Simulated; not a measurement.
**KNbO3: a relaxation**

Aim: relax the cell and atoms of KNbO3.

Computed with an electronic-structure code (DFT PBEsol, scalar-relativistic, plane waves, PAW, unless a step's input says otherwise).

**1. Starting point**

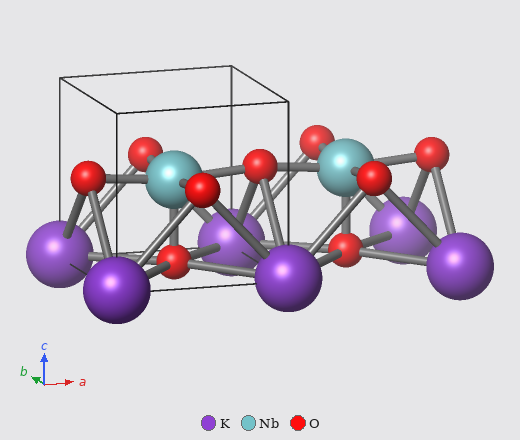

The starting structure, seen slightly off an axis (potassium purple, niobium teal, oxygen red). 2×1×1 cells are drawn. Atoms on the faces are drawn again on the opposite ones.

As a file:

```xyz
5
Lattice="3.9960 0.0000 0.0000 0.0000 3.9960 0.0000 0.0000 0.0000 4.0630" Properties=species:S:1:pos:R:3 pbc="T T T"
K     0.0000    0.0000    0.0731
Nb    1.9980    1.9980    2.0315
O     1.9980    1.9980    0.1788
O     1.9980    0.0000    2.1940
O     0.0000    1.9980    2.1940
```

The structure comes from the Crystallography Open Database.

**2. Quick check of gap, pressure and forces**

input.yaml

```yaml
crystal:
  lattice:
    - [3.996, 0.0, 0.0]
    - [0.0, 3.996, 0.0]
    - [0.0, 0.0, 4.063]
  atoms:
    - { symbol: K, position: [0.0, 0.0, 0.018] }
    - { symbol: Nb, position: [0.5, 0.5, 0.5] }
    - { symbol: O, position: [0.5, 0.5, 0.044] }
    - { symbol: O, position: [0.5, 0.0, 0.54] }
    - { symbol: O, position: [0.0, 0.5, 0.54] }
basis:
  ecutwfc: 420
kpoints:
  mp_grid: { grid: [4, 4, 4] }
hamiltonian:
  xc: pbesol
scf:
  occupations: { method: gaussian, width: 0.1 }
output:
  forces: true
  stress: true
  eigenvalues: true
```

Run with:

```bash
$ dft run input.yaml --threads 4 --pin off --max-ram 9216MiB --backend cpu --events-out ev --progress --plain --runs-dir out
```

The log of the run (excerpt; [...] marks lines left out):

```text
[...]
SCF converged after 8 iterations
Free energy (F): -7699.306808 eV
[...]
E sigma→0 (E₀):  -7699.306808 eV
Fermi energy:    8.950366 eV
[...]
--- Forces (eV/Å), atoms counted from 1 ---
  atom   1  K     -0.00000000     0.00000000    -0.04224377
  atom   2  Nb    -0.00000000     0.00000000     0.03916576
  atom   3  O     -0.00000000     0.00000000    -0.03345542
  atom   4  O      0.00000000     0.00000000     0.01827338
  atom   5  O      0.00000000     0.00000000     0.01827338
[...]
--- Stress (GPa, compression-positive) ---
       -3.062894       0.000000      -0.000000
        0.000000      -3.062894       0.000000
       -0.000000       0.000000      -0.135424
  P = ⅓ Tr σ = -2.0871 GPa (-20.871 kbar)
--- Band table (eV; the first three rows and the last of 18) ---
  k-point 0: bands = ["-46.5482", "-22.7940", "-22.6660", "-22.6660", "-19.0538", "-8.9397", "-8.4853", "-8.4606", "-2.6736", "-2.6703", "-2.6703", "5.8674", "5.8769", "5.8769", "6.5649", "6.5649", "6.9952", "7.1264", "7.3279", "7.3279", "9.7132", "10.3811", "10.3811", "13.6700"]
[...]
```

Wall time 0.86 s (4 threads of Arm Neoverse V2, shared host); peak memory 0.35 GiB.

The probe gives pressure -2.1 GPa, largest force 0.04 eV/Å, gap on this mesh 1.53 eV. By this gap the next run takes a mesh of 8×8×8 and a smearing of 0.02 eV.

**3. Full relaxation**

Changes to input.yaml since step 2:

```diff
@@ -14,3 +14,3 @@
 kpoints:
-  mp_grid: { grid: [4, 4, 4] }
+  mp_grid: { grid: [8, 8, 8] }
 hamiltonian:
@@ -18,3 +18,3 @@
 scf:
-  occupations: { method: gaussian, width: 0.1 }
+  occupations: { method: gaussian, width: 0.02 }
 output:
@@ -23 +23,6 @@
   eigenvalues: true
+relax:
+  adjacent_minimum: "off"
+  f_tol: 0.005
+  max_steps: 80
+  cell: { stress_tol: 0.05 }
```

Run with:

```bash
$ dft run input.yaml --threads 4 --pin off --max-ram 9216MiB --backend cpu --events-out ev --progress --plain --runs-dir out
```

The log of the run:

```text
Warning: RAYON_NUM_THREADS=4 ignored (pool sized by the plan → 4); use --threads N
Engine: dft, aarch64-unknown-linux-gnu
Pseudopotentials: kind: paw
Pseudopotential: K, paw, valence charge 9, recommended cutoff 420 eV (normal), K.paw
Pseudopotential: Nb, paw, valence charge 13, recommended cutoff 420 eV (normal), Nb.paw
Pseudopotential: O, paw, valence charge 6, recommended cutoff 420 eV (normal), O.paw
Functional definition: PBEsol
  exchange = pbesol_x
  correlation = pbesol_c
Crystal: 5 atoms, lattice volume = 64.878 Å³
Basis set: ecut = 420 eV, 1277 PW (Γ), exchange–correlation on 54×54×60 points (8 copies of the dense FFT grid, shifted against one another)
Bands: 25, of which v1, the nominal top of the filled ones, is band 20 counted from 1 (19 counted from 0)
Symmetry: 8 space group operations
Space group: P4mm (ITA 99), of the structure as read, at distance tolerance 4.0e-5 Å
k-points: 75 of 512 (time reversal used)
Non-local potential: K, projectors of the file, l = 0: 3, l = 1: 2, l = 2: 2
Non-local potential: Nb, projectors of the file, l = 0: 3, l = 1: 2, l = 2: 2, l = 3: 1
Non-local potential: O, projectors of the file, l = 0: 2, l = 1: 2, l = 2: 1
PAW form: soft (Blöchl's): semilocal exchange-correlation on the pseudo side does not see the compensation charge
PAW frozen core: K, regenerated for the run's functional, and the local potential with it (the file was generated under x = pbe(κ = 0.804, μ = 0.2195149727645171), c = pbe(β = 0.06672455060314922))
PAW frozen core: Nb, regenerated for the run's functional, and the local potential with it (the file was generated under x = pbe(κ = 0.804, μ = 0.2195149727645171), c = pbe(β = 0.06672455060314922))
PAW frozen core: O, regenerated for the run's functional, and the local potential with it (the file was generated under x = pbe(κ = 0.804, μ = 0.2195149727645171), c = pbe(β = 0.06672455060314922))
PAW one-centre angular grid: K, 110 points (default); XC on 64 Gauss nodes
PAW one-centre angular grid: Nb, 590 points (default); XC on 64 Gauss nodes
PAW one-centre angular grid: O, 110 points (default); XC on 64 Gauss nodes
Initial density: superposition of atomic densities (neutral atoms: chi_scale 0, normalization atom), corrected by the library's trained network
Initial wavefunctions: pseudopotential atomic-orbital guess
Functional: x = pbesol(κ = 0.804, μ = 0.12345679012345678), c = pbesol(β = 0.046)
SCF iter   1: F=—  HF=-7699.351000 eV  |F-HF|=—  |Δ(HF+E_count)|=         —  Δρ=1.71e-2  dr2=1.64e-1  ethr=1.77e-3  ⟨swp⟩=6.5  Hψ=9371  notcnv=0
preconditioner: auto → Resta (q_TF=auto, 2.517 Å⁻¹)  ε∞=5.2  [insulator: Δε(μ)=1.289 eV  Ē_g=12.261 eV  σ=0.020 eV  W_gap=1.00  n_scr=18 (ndim 8)  ℏωp=25.3 eV  f_vac=0.016  D(μ)=0.00/eV (n_scr^D=0)  ε∞_Penn≈5.2]
SCF iter   2: F=—  HF=-7699.320042 eV  |F-HF|=—  |Δ(HF+E_count)|=   3.10e-2  Δρ=6.02e-3  dr2=2.29e-2  ethr=4.09e-4  ⟨swp⟩=2.0  Hψ=3622  notcnv=0  defer=74
SCF iter   3: F=—  HF=-7699.315664 eV  |F-HF|=—  |Δ(HF+E_count)|=   4.38e-3  Δρ=1.62e-3  dr2=1.63e-3  ethr=5.73e-5  ⟨swp⟩=2.0  Hψ=2791  notcnv=0  defer=75
SCF iter   4: F=—  HF=-7699.315443 eV  |F-HF|=—  |Δ(HF+E_count)|=   2.21e-4  Δρ=3.94e-4  dr2=9.18e-5  ethr=4.07e-6  ⟨swp⟩=2.0  Hψ=3462  notcnv=0  defer=75
SCF iter   5: F=—  HF=-7699.315663 eV  |F-HF|=—  |Δ(HF+E_count)|=   2.20e-4  Δρ=3.40e-4  dr2=6.38e-5  ethr=2.29e-7  ⟨swp⟩=2.0  Hψ=2914  notcnv=0  defer=75
SCF iter   6: F=—  HF=-7699.315655 eV  |F-HF|=—  |Δ(HF+E_count)|=   7.40e-6  Δρ=5.41e-5  dr2=2.45e-6  ethr=1.60e-7  ⟨swp⟩=2.0  Hψ=2812  notcnv=0  defer=75
SCF iter   7: F=—  HF=-7699.315656 eV  |F-HF|=—  |Δ(HF+E_count)|=   7.35e-7  Δρ=1.85e-5  dr2=2.34e-7  ethr=6.12e-9  ⟨swp⟩=2.7  Hψ=3098  notcnv=0  defer=75
SCF iter   8: F=-7699.315656 eV  HF=-7699.315656 eV  |F-HF|=3.07e-9  |Δ(HF+E_count)|=   2.09e-7  Δρ=3.28e-6  dr2=6.60e-9  ethr=2.50e-10  ⟨swp⟩=8.4  Hψ=7393  notcnv=0
SCF 1 converged in 8 iterations: F = -7699.315656 eV  dr2 = 6.60e-9
relax step   1: F+E_penalty+E_count = -7699.31565606 eV  Δ(F+E_penalty+E_count) = +0.000e0 eV  max|allowed force component| = 1.520e-1 eV/Å  Δτ_max = 0.0000 Å  P = -2.081 GPa  Ω = 64.878 Å³  (8 SCF iters, dr2 threshold 1.00e-7 eV, accepted)
Crystal: 5 atoms, lattice volume = 64.014 Å³
Basis set: ecut = 420 eV, 1261 PW (Γ), exchange–correlation on 54×54×60 points (8 copies of the dense FFT grid, shifted against one another)
Initial density: handed on by an earlier stage of this run
Initial wavefunctions: those handed on with the density
iter 1 solved again at ethr=9.00e-6 eV; its pass at ethr=3.10e-3 eV (dr2=3.60e-3 eV) is discarded
SCF iter   1: F=—  HF=-7699.327272 eV  |F-HF|=—  |Δ(HF+E_count)|=         —  Δρ=2.63e-3  dr2=3.69e-3  ethr=9.00e-6  ⟨swp⟩=1.8  Hψ=10043  notcnv=0
preconditioner: auto → Resta (q_TF=auto, 2.523 Å⁻¹)  ε∞=5.2  [insulator: Δε(μ)=1.595 eV  Ē_g=12.476 eV  σ=0.020 eV  W_gap=1.00  n_scr=18 (ndim 8)  ℏωp=25.4 eV  f_vac=0.012  D(μ)=0.00/eV (n_scr^D=0)  ε∞_Penn≈5.2]
SCF iter   2: F=—  HF=-7699.326455 eV  |F-HF|=—  |Δ(HF+E_count)|=   8.17e-4  Δρ=1.08e-3  dr2=7.12e-4  ethr=9.00e-6  ⟨swp⟩=2.0  Hψ=3227  notcnv=0
SCF iter   3: F=—  HF=-7699.326319 eV  |F-HF|=—  |Δ(HF+E_count)|=   1.36e-4  Δρ=5.34e-4  dr2=1.90e-4  ethr=1.78e-6  ⟨swp⟩=2.8  Hψ=2963  notcnv=0
SCF iter   4: F=—  HF=-7699.326488 eV  |F-HF|=—  |Δ(HF+E_count)|=   1.69e-4  Δρ=1.30e-4  dr2=1.10e-5  ethr=4.76e-7  ⟨swp⟩=2.0  Hψ=2713  notcnv=0
SCF iter   5: F=—  HF=-7699.326489 eV  |F-HF|=—  |Δ(HF+E_count)|=   1.41e-6  Δρ=7.33e-5  dr2=3.17e-6  ethr=2.74e-8  ⟨swp⟩=2.2  Hψ=2915  notcnv=0
SCF iter   6: F=-7699.326489 eV  HF=-7699.326489 eV  |F-HF|=2.23e-8  |Δ(HF+E_count)|=   3.84e-7  Δρ=2.60e-5  dr2=3.59e-7  ethr=1.25e-9  ⟨swp⟩=3.4  Hψ=7308  notcnv=0
SCF 2 converged in 6 iterations: F = -7699.326489 eV  dr2 = 3.59e-7
relax step   2: F+E_penalty+E_count = -7699.32648888 eV  Δ(F+E_penalty+E_count) = -1.083e-2 eV  max|allowed force component| = 1.161e-1 eV/Å  Δτ_max = 0.0165 Å  P = +0.393 GPa  Ω = 64.014 Å³  energy of the carried Pulay correction = +3.136e-3 eV  (6 SCF iters, dr2 threshold 5.00e-7 eV, accepted)
Crystal: 5 atoms, lattice volume = 64.076 Å³
iter 1 solved again at ethr=1.29e-6 eV; its pass at ethr=3.10e-3 eV (dr2=5.15e-4 eV) is discarded
SCF iter   1: F=—  HF=-7699.326787 eV  |F-HF|=—  |Δ(HF+E_count)|=         —  Δρ=9.18e-4  dr2=5.39e-4  ethr=1.29e-6  ⟨swp⟩=2.0  Hψ=10029  notcnv=0
preconditioner: auto → Resta (q_TF=auto, 2.522 Å⁻¹)  ε∞=5.2  [insulator: Δε(μ)=1.561 eV  Ē_g=12.456 eV  σ=0.020 eV  W_gap=1.00  n_scr=18 (ndim 8)  ℏωp=25.4 eV  f_vac=0.013  D(μ)=0.00/eV (n_scr^D=0)  ε∞_Penn≈5.2]
SCF iter   2: F=—  HF=-7699.326645 eV  |F-HF|=—  |Δ(HF+E_count)|=   1.42e-4  Δρ=4.41e-4  dr2=1.24e-4  ethr=1.29e-6  ⟨swp⟩=2.0  Hψ=2103  notcnv=0
SCF iter   3: F=—  HF=-7699.326816 eV  |F-HF|=—  |Δ(HF+E_count)|=   1.71e-4  Δρ=2.67e-4  dr2=4.67e-5  ethr=3.11e-7  ⟨swp⟩=2.0  Hψ=2825  notcnv=0
SCF iter   4: F=—  HF=-7699.326807 eV  |F-HF|=—  |Δ(HF+E_count)|=   9.71e-6  Δρ=6.63e-5  dr2=3.20e-6  ethr=1.17e-7  ⟨swp⟩=2.0  Hψ=2530  notcnv=0
SCF iter   5: F=-7699.326806 eV  HF=-7699.326806 eV  |F-HF|=3.64e-8  |Δ(HF+E_count)|=   2.10e-7  Δρ=2.20e-5  dr2=1.82e-7  ethr=1.25e-9  ⟨swp⟩=3.2  Hψ=7627  notcnv=0
SCF 3 converged in 5 iterations: F = -7699.326806 eV  dr2 = 1.82e-7
relax step   3: F+E_penalty+E_count = -7699.32680639 eV  Δ(F+E_penalty+E_count) = -3.175e-4 eV  max|allowed force component| = 5.137e-2 eV/Å  Δτ_max = 0.0101 Å  P = +0.127 GPa  Ω = 64.076 Å³  energy of the carried Pulay correction = +2.911e-3 eV  (5 SCF iters, dr2 threshold 5.00e-7 eV, accepted)
[... 9 lines left out ...]
relax step   4: F+E_penalty+E_count = -7699.32668349 eV  Δ(F+E_penalty+E_count) = +1.229e-4 eV  max|allowed force component| = 1.214e-2 eV/Å  Δτ_max = 0.0029 Å  P = -0.015 GPa  Ω = 64.132 Å³  energy of the carried Pulay correction = +2.707e-3 eV  (5 SCF iters, dr2 threshold 1.97e-7 eV, accepted)
[... 7 lines left out ...]
relax step   5: F+E_penalty+E_count = -7699.32671957 eV  Δ(F+E_penalty+E_count) = -3.608e-5 eV  max|allowed force component| = 1.068e-2 eV/Å  Δτ_max = 0.0002 Å  P = -0.001 GPa  Ω = 64.123 Å³  energy of the carried Pulay correction = +2.739e-3 eV  (4 SCF iters, dr2 threshold 9.21e-9 eV, accepted)
[... 10 lines left out ...]
relax step   6: F+E_penalty+E_count = -7699.32680681 eV  Δ(F+E_penalty+E_count) = -8.724e-5 eV  max|allowed force component| = 4.469e-3 eV/Å  Δτ_max = 0.0008 Å  P = +0.019 GPa  Ω = 64.102 Å³  energy of the carried Pulay correction = +2.816e-3 eV  (6 SCF iters, dr2 threshold 7.13e-9 eV, accepted)
[... 9 lines left out ...]
relax step   7: F+E_penalty+E_count = -7699.32409180 eV  Δ(F+E_penalty+E_count) = +2.715e-3 eV  max|allowed force component| = 4.329e-3 eV/Å  Δτ_max = 0.0000 Å  P = -0.053 GPa  Ω = 64.102 Å³  stress off target by 6.41e-2 GPa  SCF on the basis re-selected at this cell (its energy is not comparable with the rows above)  (5 SCF iters)
[... 10 lines left out ...]
relax step   8: F+E_penalty+E_count = -7699.32419414 eV  Δ(F+E_penalty+E_count) = -1.023e-4 eV  max|allowed force component| = 2.544e-4 eV/Å  Δτ_max = 0.0007 Å  P = +0.000 GPa  Ω = 64.075 Å³  energy of the carried Pulay correction = +9.588e-5 eV  (5 SCF iters, dr2 threshold 1.03e-8 eV, accepted)
iter 1 solved again at ethr=3.46e-8 eV; its pass at ethr=3.10e-3 eV (dr2=1.38e-5 eV) is discarded
SCF iter   1: F=—  HF=-7699.323897 eV  |F-HF|=—  |Δ(HF+E_count)|=         —  Δρ=1.01e-5  dr2=2.80e-8  ethr=3.46e-8  ⟨swp⟩=3.0  Hψ=14078  notcnv=0
SCF iter   2: F=—  HF=-7699.324107 eV  |F-HF|=—  |Δ(HF+E_count)|=   2.09e-4  Δρ=5.98e-6  dr2=1.48e-8  ethr=6.99e-11  ⟨swp⟩=3.0  Hψ=4156  notcnv=0
SCF iter   3: F=—  HF=-7699.324107 eV  |F-HF|=—  |Δ(HF+E_count)|=   1.82e-9  Δρ=2.95e-6  dr2=1.99e-9  ethr=3.70e-11  ⟨swp⟩=2.2  Hψ=2437  notcnv=0
SCF iter   4: F=—  HF=-7699.324107 eV  |F-HF|=—  |Δ(HF+E_count)|=  6.99e-10  Δρ=7.05e-7  dr2=2.26e-10  ethr=4.97e-12  ⟨swp⟩=1.4  Hψ=2008  notcnv=0
SCF iter   5: F=—  HF=-7699.324107 eV  |F-HF|=—  |Δ(HF+E_count)|=  4.27e-11  Δρ=5.81e-7  dr2=6.94e-11  ethr=1.00e-12  ⟨swp⟩=4.6  Hψ=6808  notcnv=0
SCF iter   6: F=-7699.324107 eV  HF=-7699.324107 eV  |F-HF|=1.82e-12  |Δ(HF+E_count)|=  1.36e-11  Δρ=3.76e-7  dr2=2.74e-11  ethr=1.00e-12  ⟨swp⟩=4.0  Hψ=5615  notcnv=0
SCF 9 converged in 6 iterations: F = -7699.324107 eV  dr2 = 2.74e-11
relax step   9: F+E_penalty+E_count = -7699.32410664 eV  Δ(F+E_penalty+E_count) = +8.750e-5 eV  max|allowed force component| = 2.233e-4 eV/Å  Δτ_max = 0.0000 Å  P = -0.001 GPa  Ω = 64.075 Å³  stress off target by 3.89e-3 GPa  SCF on the basis re-selected at this cell (its energy is not comparable with the rows above)  (6 SCF iters)
basis re-selected at this cell: Δ(F+E_penalty+E_count) = +8.750e-5 eV, ΔP = -0.001 GPa vs the last step (what re-selecting the basis moved, of the pressure what is left beyond the Pulay correction that the steps carried, after the strain that the cell walked since its last selection, with what the two solves' SCF thresholds leave and, on support functions, any second-order correction that the steps lacked; it is no measure of the basis error at this ecutwfc). This SCF's stress stands 3.89e-3 GPa from its target on what of the cell is left free (relax.cell.stress_tol is 5.00e-2 GPa) and its largest allowed force component is 2.23e-4 eV/Å (relax.f_tol is 5.00e-3 eV/Å): within both
SCF converged after 6 iterations
Free energy (F): -7699.324107 eV
Harris-Foulkes:  -7699.324107 eV  (|F-HF|=1.82e-12)
Internal energy: -7699.324107 eV  (E = F + TS)
E sigma→0 (E₀):  -7699.324107 eV
Fermi energy:    9.124466 eV
--- Per-component energies (eV) ---
  E_band       = -224.492643
  E_kinetic    = 1173.498675
  E_local      = -2384.877277  (includes V_loc(G=0)·N_el)
  E_nonlocal   = 274.136469
  E_hartree    = 806.902501
  E_xc         = -527.746530
  E_vxc        = -658.242092  (∫ρ·V_xc dr)
  E_paw        = -4234.589317  (= ΣΔE_a)
  E_vpaw       = -242.820735  (= ΣTr[D̂ρ^β])
  E_aug_tail   = 0.007293  (compensation charges beyond the density's cutoff)
  E_ewald      = -2807.058378
  E_core_change = 0.402458  (= ΣΔE_core)
  E_smearing   = -0.000000  (= −TS)
  E_closure    = 0.000000  (closes the sum)
  Σ components = -7699.324107   (vs F -7699.324107, Δ=0.00e0)
--- Forces (eV/Å), atoms counted from 1 ---
  atom   1  K     -0.00000000     0.00000000    -0.00000619
  atom   2  Nb    -0.00000000     0.00000000    -0.00000051
  atom   3  O      0.00000000     0.00000000    -0.00022349
  atom   4  O     -0.00000000     0.00000000     0.00011469
  atom   5  O      0.00000000    -0.00000000     0.00011469
  max |Σ_I F_I| component: 8.06e-7 eV/Å
--- Stress (GPa, compression-positive) ---
        0.000520       0.000000       0.000000
        0.000000       0.000520       0.000000
        0.000000       0.000000      -0.003887
  P = ⅓ Tr σ = -0.0009 GPa (-0.009 kbar)
--- Band table (eV; the first three rows and the last of 75) ---
  k-point 0: bands = ["-46.3269", "-22.5669", "-22.4663", "-22.4663", "-18.8719", "-8.8144", "-8.3737", "-8.3221", "-2.5031", "-2.4875", "-2.4875", "6.0088", "6.0543", "6.0543", "6.7739", "6.7739", "7.1098", "7.3012", "7.4697", "7.4697", "9.9072", "10.5582", "10.5582", "14.0076", "14.0157"]
  k-point 1: bands = ["-46.3266", "-22.5840", "-22.4657", "-22.4657", "-18.8679", "-8.7904", "-8.3708", "-8.2370", "-2.4832", "-2.4832", "-2.4798", "5.6119", "5.9715", "5.9715", "6.6386", "6.6386", "7.0085", "7.0444", "7.4915", "7.4915", "9.9227", "10.8702", "10.8702", "14.0199", "14.5729"]
  k-point 2: bands = ["-46.3261", "-22.6249", "-22.4643", "-22.4643", "-18.8584", "-8.7776", "-8.3637", "-7.9696", "-2.4729", "-2.4729", "-2.4228", "4.5986", "5.7472", "5.7472", "6.4371", "6.4371", "6.5939", "6.8931", "7.5063", "7.5063", "9.9606", "11.5890", "11.5890", "14.0284", "15.4501"]
  k-point 74: bands = ["-46.3206", "-22.6659", "-22.6038", "-22.6038", "-18.8156", "-7.4772", "-7.3551", "-7.3551", "-2.7600", "-2.7600", "-2.7325", "2.9628", "3.1269", "3.7983", "4.3059", "4.4082", "4.4082", "8.1490", "8.1490", "8.3417", "13.6632", "13.6632", "13.7390", "16.8839", "17.0848"]
--- Relaxed structure (7 steps of the walk, 7 accepted, 2 SCFs on fresh bases) ---
  F+E_penalty+E_count = -7699.32410664 eV   max|allowed force component| = 2.233e-4 eV/Å   (the final SCF, on the basis selected at the relaxed cell)
  cell:  # Å, volume = 64.0754 Å³
    - [3.969546001133492, 0.0, 3.830569682264647e-32]
    - [0.0, 3.969546001133492, 0.0]
    - [3.894795950711026e-32, 0.0, 4.066396578151064]
  atoms:
    - { symbol: K, position: [-9.42240500820082e-34, 0.0, 0.01598332685047467] }
    - { symbol: Nb, position: [0.5, 0.5, 0.5011309873389892] }
    - { symbol: O, position: [0.5, 0.5, 0.04376157299490382] }
    - { symbol: O, position: [0.5, 0.0, 0.5405620564078166] }
    - { symbol: O, position: [3.7111262692146458e-34, 0.5, 0.5405620564078166] }
```

It took 26 s on 4 threads of Arm Neoverse V2, shared host; peak memory 0.47 GiB.

Step by step:

```csv
step,E - E(step 1) (eV/cell),largest force component (eV/Å),pressure (GPa),volume (Å³)
1,0.0000,0.1520,-2.08,64.88
2,-0.0108,0.1161,0.39,64.01
3,-0.0112,0.0514,0.13,64.08
4,-0.0110,0.0121,-0.02,64.13
5,-0.0111,0.0107,0.00,64.12
6,-0.0112,0.0045,0.02,64.10
7,-0.0084,0.0043,-0.05,64.10
8,-0.0085,0.0003,0.00,64.08
9,-0.0085,0.0002,0.00,64.08
```

Step 1 is the start. Steps 7, 9 each repeat the geometry before them on a plane-wave basis chosen anew, so the energy can jump there without any move.

|  | before | after | change |
| --- | --- | --- | --- |
| a (Å) | 3.996 | 3.970 | -0.7 % |
| b (Å) | 3.996 | 3.970 | -0.7 % |
| c (Å) | 4.063 | 4.066 | +0.1 % |
| volume (Å³/atom) | 12.98 | 12.82 | -1.2 % |
| shortest distance (Å) | 1.853 | 1.860 | +0.4 % |
| space group (0.01 Å) | P4mm | P4mm | same |

The run keeps the 8 symmetry operations of the start, so it could not have lowered the symmetry.

**4. Variant: basis.precision f64, preconditioner kerker, eigensolver.kind davidson**

Changes to input.yaml since step 3:

```diff
@@ -13,2 +13,3 @@
   ecutwfc: 420
+  precision: f64
 kpoints:
@@ -19,6 +20,8 @@
   occupations: { method: gaussian, width: 0.02 }
+  mixing: { preconditioner: kerker }
+  eigensolver: { kind: davidson }
 output:
   forces: true
+  eigenvalues: true
   stress: true
-  eigenvalues: true
 relax:
```

Run with:

```bash
$ dft run input.yaml --threads 4 --pin off --max-ram 9216MiB --backend cpu --events-out ev --progress --plain --runs-dir out
```

The log of the run (excerpt; [...] marks lines left out):

```text
Warning: RAYON_NUM_THREADS=4 ignored (pool sized by the plan → 4); use --threads N
[...]
Pseudopotentials: kind: paw
Pseudopotential: K, paw, valence charge 9, recommended cutoff 420 eV (normal), K.paw
Pseudopotential: Nb, paw, valence charge 13, recommended cutoff 420 eV (normal), Nb.paw
Pseudopotential: O, paw, valence charge 6, recommended cutoff 420 eV (normal), O.paw
Functional definition: PBEsol
[...]
Crystal: 5 atoms, lattice volume = 64.878 Å³
Basis set: ecut = 420 eV, 1277 PW (Γ), exchange–correlation on 54×54×60 points (8 copies of the dense FFT grid, shifted against one another)
Bands: 25, of which v1, the nominal top of the filled ones, is band 20 counted from 1 (19 counted from 0)
Symmetry: 8 space group operations
Space group: P4mm (ITA 99), of the structure as read, at distance tolerance 4.0e-5 Å
k-points: 75 of 512 (time reversal used)
[...]
        0.000000      -0.004588       0.000000
       -0.000000       0.000000      -0.004898
  P = ⅓ Tr σ = -0.0047 GPa (-0.047 kbar)
--- Band table (eV; the first three rows and the last of 75) ---
[... band rows left out ...]
[...]
--- Relaxed structure (7 steps of the walk, 7 accepted, 2 SCFs on fresh bases) ---
  F+E_penalty+E_count = -7699.32410196 eV   max|allowed force component| = 5.580e-4 eV/Å   (the final SCF, on the basis selected at the relaxed cell)
  cell:  # Å, volume = 64.0767 Å³
    - [3.969569312873962, 0.0, -7.661139364529295e-33]
    - [0.0, 3.969569312873962, 0.0]
    - [-7.789591901422053e-33, 0.0, 4.066428026405683]
  atoms:
    - { symbol: K, position: [6.9041407540908785e-34, 0.0, 0.01594614038506754] }
    - { symbol: Nb, position: [0.49999999999999994, 0.49999999999999994, 0.5011225812064152] }
    - { symbol: O, position: [0.49999999999999994, 0.49999999999999994, 0.04376146832912465] }
    - { symbol: O, position: [0.49999999999999994, 0.0, 0.5405849050396964] }
    - { symbol: O, position: [1.310943305488809e-33, 0.49999999999999994, 0.5405849050396964] }
```

Run time: 35 s. Hardware: 4 threads of Arm Neoverse V2, shared host; peak memory 0.43 GiB.

| run | ending | energy change | pressure (GPa) | gap (eV) | force (eV/Å) | cycles | time |
| --- | --- | --- | --- | --- | --- | --- | --- |
| step 3 | converged | 0 | 0.0 | 1.57 | 0.00 | - | 26 s |
| variant | converged | 0.0 meV/atom | 0.0 | 1.57 | 0.00 | - | 35 s |

With the changed arithmetic precision, mixing and solver the energy agrees within 0.5 meV/atom.

**5. What came out**

| quantity | value |
| --- | --- |
| relaxed cell | a = 3.970 Å, b = 3.970 Å, c = 4.066 Å, α = 90.00°, β = 90.00°, γ = 90.00° |
| space group (0.01 Å) | P4mm (No. 99) |
| volume | 12.82 Å³/atom |
| formation energy (elements from runs with the same settings, not shown) | -2.60 eV/atom |
| gap on the mesh | 1.57 eV |
| step 4, run with basis.precision f64, preconditioner kerker, eigensolver.kind davidson (against step 3) | 0.0 meV/atom |

The relaxed volume is 1.2 % smaller than at the start. The start is a reported cell, which holds thermal expansion that this zero-temperature run lacks.

These are semilocal Kohn-Sham gaps, which aren't the measured quantity. Such gaps usually fall short of the measured ones.
